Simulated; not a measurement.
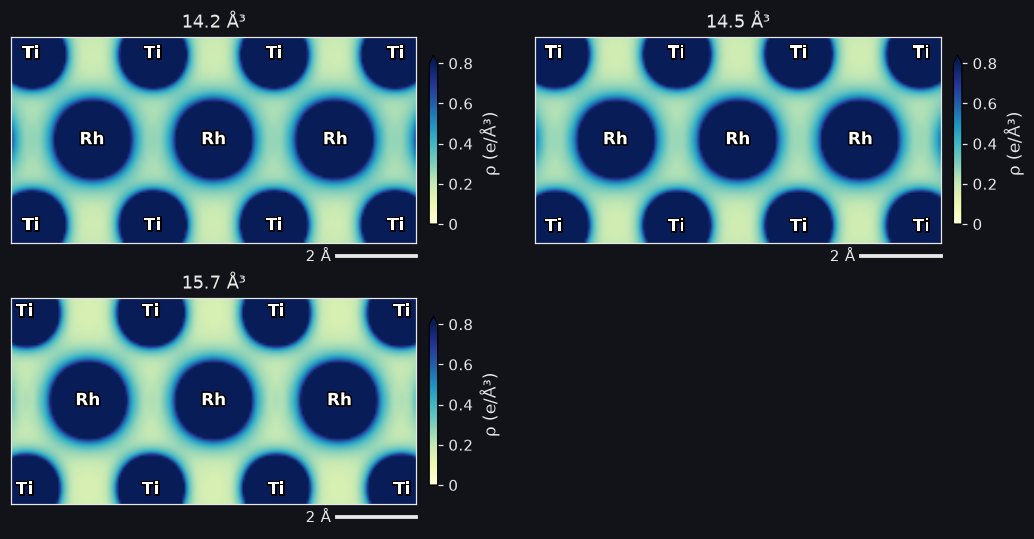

TiRh. The valence pseudo-density of cells scaled evenly to different volumes (given per atom above each panel), on the (101̄) plane of each (indices in the axes of the cell below), at one length scale and on one colour scale.

A structure from a database of computed crystals, not necessarily the ambient phase.

Theory: Kohn-Sham DFT of a periodic cell, LDA, built-in PAW.

In a PAW calculation such maps are meaningful between the atoms, not at the nuclei.

The largest cell:

```
Rh Ti
1.0
     3.15620    0.00000    0.00000
     0.00000    3.15620    0.00000
     0.00000    0.00000    3.15620
Rh Ti
1 1
Direct
  0.00000 0.00000 0.00000
  0.50000 0.50000 0.50000
```

| volume (Å³/atom) | Ti–Rh contact in the plane (Å) | ρ at its midpoint (e/Å³) | pressure (GPa) | 
| --- | --- | --- | --- |
| 14.21 | 2.643 | 0.334 | −1.5 | 
| 14.51 | 2.661 | 0.324 | −5.8 | 
| 15.12 | 2.698 | ? | ? | 
| 15.72 | 2.733 | 0.290 | −18.9 | 

> Estimate the missing row, and compare with the calculation.

Over the known rows ln ρ falls by 1.56 per Å of Ti–Rh distance (a least-squares line), which gives 0.306 e/Å³ at 2.698 Å; the calculation gives 0.306 e/Å³. For the pressure, a straight line in volume between the neighbouring rows gives −12.4 GPa; the calculation gives −13.1, lower because pressure rises ever faster on compression.

Time and hardware: 4 timed runs behind this (LDA single point; inputs of 2 atoms) took 2.5 to 2.8 s of wall time each, on 2 threads of Intel Xeon at 2.5 GHz (Skylake/Cascade Lake). Launch command: `dft run input.yaml --threads 2 --pin off --max-ram 5632MiB --backend cpu --events-out ev --progress --plain --runs-dir out`. The hosts were shared, so the times are rough. The program was a development build.
